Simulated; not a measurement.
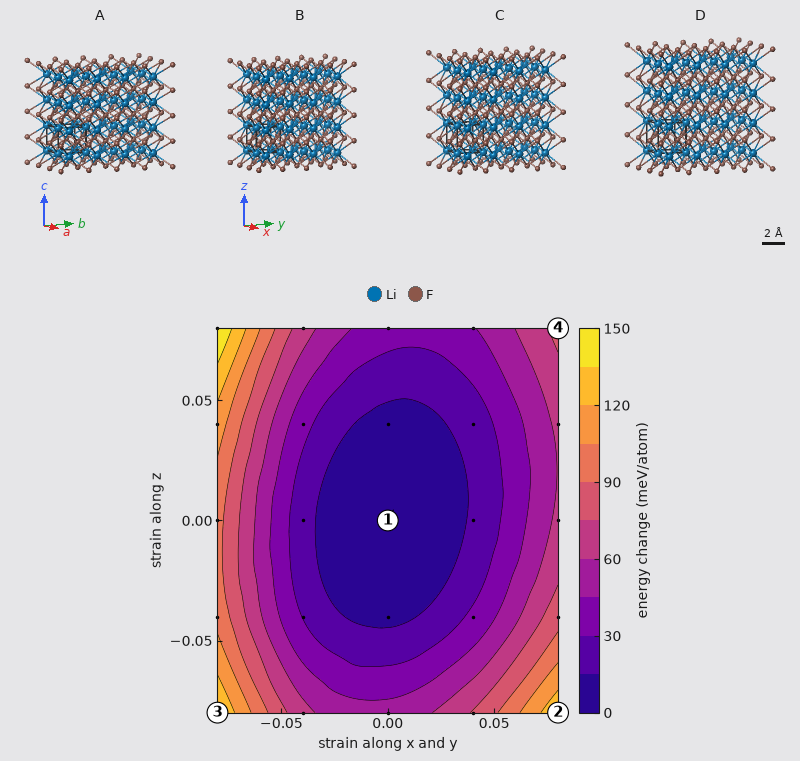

A scan of crystalline LiF (Pm-3m): the cell is strained equally along x and y and separately along z, with the atoms kept at their fractional coordinates. x, y and z are the Cartesian axes of the input. The map is interpolated between the computed points (dots). The frames are shuffled; each belongs to one numbered point. Style: ball-and-stick. Shown: the cell of the calculation, repeated 2 × 3 × 3 with one cell outlined, slightly off an axis.

Level of theory: DFT PBE, scalar-relativistic, plane waves, PAW. (plane-wave cutoff 420 eV; k-point mesh 10 × 10 × 10; occupations gaussian; smearing width 0.05 eV; no spin polarisation). Energies (free energies at the smearing named) are counted from the cell as listed in its source, which wasn't relaxed.

### Which frame belongs to which numbered point?

Point 1 is frame C, at (0.000, 0.000) and 0.0 meV/atom; 2 is frame A, at (0.080, −0.080) and 131.8 meV/atom; 3 is frame B, at (−0.080, −0.080) and 134.8 meV/atom; 4 is frame D, at (0.080, 0.080) and 79.3 meV/atom. In pairs of (strain along x and y; strain along z): the lowest computed point lies at (0.000, 0.000) (0.0 meV/atom), the highest at (−0.080, 0.080) (149.4 meV/atom). The valley is tilted: raising the in-plane strain is eased by raising the strain along z. Over the ranges scanned the energy rises more along the first axis, the in-plane strain. The pressure runs from −9.6 GPa at (0.080, 0.080) to 28.9 GPa at (−0.080, −0.080).

Time and hardware: 25 of the runs behind this (PBE single point; inputs of 2 atoms) took 0.48 to 1.8 s of wall time each (median 0.98 s), on one thread (processor not recorded). Launch command: `dft run input.yaml --threads 1 --pin off --max-ram 1228MiB --backend cpu --events-out ev --progress --plain --runs-dir out`. The program was a development build.
